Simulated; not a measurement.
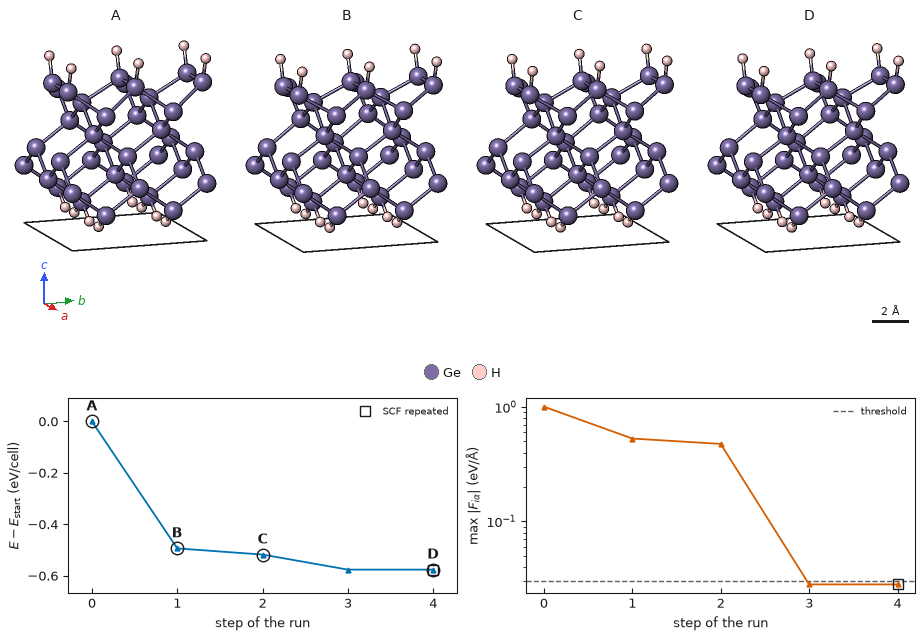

Frames of a constrained relaxation of a slab of composition Ge$_{2}$H (cut from the Fd-3m phase), marked on the history of the run. The picture is a ball-and-stick view of the cell of the calculation, outlined in the plane, without the vacuum, seen slightly off an axis.

Case: clean slab, lower planes held. The slab is the (1 0 0) face of Ge. 12 atoms are held fixed.

Computed with DFT PBE+D3(BJ), scalar-relativistic, plane waves, PAW. Settings: plane-wave cutoff 420 eV; k-point mesh 3 × 3 × 1; occupations gaussian; smearing width 0.1 eV; no spin polarisation; dipole correction; atoms relaxed in a fixed cell; force threshold 0.03 eV/Å; at most 70 steps.

Q: Describe the path.

A: The largest moves, 0.16 Å, are those of H atoms. Largest moves by element: H 0.16 Å, Ge 0.16 Å. The cell doesn't change. Among the contacts that change: Ge–Ge 2.572 → 2.466 Å, Ge–Ge 2.580 → 2.533 Å, Ge–Ge 2.468 → 2.424 Å, Ge–Ge 2.468 → 2.507 Å. Bond angles that change, for instance: Ge–Ge–Ge 103.1° → 109.6°, Ge–Ge–Ge 109.5° → 103.7°, H–Ge–H 109.5° → 104.8°. The energy falls by 0.576 eV per cell of the calculation in 3 accepted moves (4 points after the start). The largest force component left free by the constraints goes from 1 to 0.028 eV/Å. 1 step only repeated the SCF at the same geometry. From step 0 to 1: Ge and H atoms move most (0.19 Å), energy −0.493 eV per cell of the calculation. From step 1 to 2: H atoms move most (0.11 Å), energy −24.1 meV per cell of the calculation. From step 2 to 4: H atoms move most (0.08 Å), energy −58.5 meV per cell of the calculation.

```json
{"step": "0", "E − E(0), meV/atom": "0.00", "largest force component, eV/Å": "1.0064", "note": ""}
{"step": "1", "E − E(0), meV/atom": "-13.70", "largest force component, eV/Å": "0.5298", "note": ""}
{"step": "2", "E − E(0), meV/atom": "-14.37", "largest force component, eV/Å": "0.4754", "note": ""}
{"step": "3", "E − E(0), meV/atom": "-16.00", "largest force component, eV/Å": "0.0282", "note": ""}
{"step": "4", "E − E(0), meV/atom": "-16.00", "largest force component, eV/Å": "0.0281", "note": "same geometry, SCF repeated"}
```

A run of the PBE+D3(BJ) relaxation behind this (36 atoms in its input) took 2.1 min on 8 threads of Arm Neoverse V1, with a peak memory of 5.3 GiB. The command was `dft run input.yaml --threads 8 --pin off --max-ram 20480MiB --backend cpu --events-out ev --progress --plain --runs-dir out`. The host was shared with other jobs. The program was a development build.
